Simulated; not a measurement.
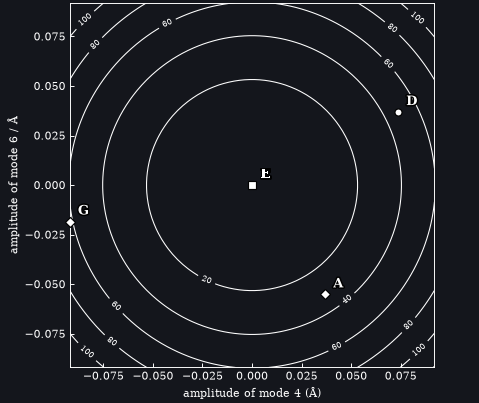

BeS (F-43m, No. 216; 2 atoms in the cell). The energy is mapped over two normal modes frozen in (zone-centre modes of the 2-atom cell of this scan). Coordinates scanned: (1) amplitude of mode 4 (577 cm⁻¹), largest displacement; (2) amplitude of mode 6 (577 cm⁻¹), largest displacement. Nothing is relaxed (the cell and all other modes fixed). The grid has 11 × 11 points; 21 points were computed and 100 follow by symmetry. Points are written as (first, second). All energies are given in meV per cell relative to the lowest grid point. Computed with DFT PBEsol, scalar-relativistic, plane waves, PAW. Settings: cutoff 520 eV, k-mesh 8×8×8, gaussian smearing 0.05 eV, no spin polarisation.

The picture shows contour lines labelled in meV, lettered points. Between grid points the surface is interpolated.

Question: Is G the lowest point of the computed grid?

Answer: No. G lies 62 meV above the lowest grid point, which is at (0.000 Å, 0.000 Å).

Question: Rank the lettered points by energy, lowest first.

Answer: E (0 meV), A (31 meV), D (48 meV), G (62 meV).

Question: What kind of point is each of A, D, E: minimum, saddle, maximum or slope?

Answer: A: on a slope; D: on a slope; E: minimum. (In these two coordinates alone; a stationary point may lie a little off the grid point.)

Time and hardware: the run behind this (2 atoms in its input) took 90 s of wall time on one thread of Arm Neoverse V2. The command was `dft run input.yaml --threads 1 --pin off --max-ram 2048MiB --backend cpu --events-out ev --progress --plain --runs-dir out`. The host was shared, so the time is rough. The program was a development build.
